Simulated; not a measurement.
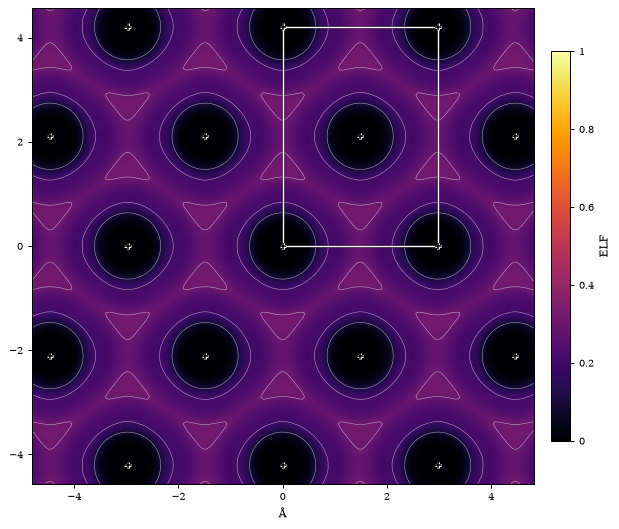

The electron localisation function on a plane through atoms (crosses mark nuclei in the plane).

Computed with DFT PBEsol, scalar-relativistic, plane waves, PAW.

Candidates:
A. Zn, a = 2.98 Å, b = 2.98 Å, c = 2.98 Å, α = 90.00°, β = 90.00°, γ = 90.00°. Space group Im-3m; a cell that goes back to a database of computed crystals (as listed there, or changed since), not necessarily the ambient phase; computed pressure about 8 GPa in this cell.
B. Ti (slab), a = 3.21 Å, b = 3.21 Å, c = 20.11 Å, α = 90.00°, β = 90.00°, γ = 90.00°. Not relaxed (largest force 0.6 eV/Å); computed without spin polarisation.

### Which system is this?

Candidate A: Zn on the (011) plane of the conventional cell, which holds Zn. Zn–Zn (2.58 Å): the ELF is about 0.30 at the midpoint: no shared electron pair shows on this line.

Timing: of two timed runs behind this (PBEsol single point), the shorter took 2.3 s of wall time and the longer 3.1 s, on one thread of AMD EPYC 9R14 (Zen 4) or AMD EPYC 9R45 (Zen 5). The hosts were shared with other jobs. The program was a development build.
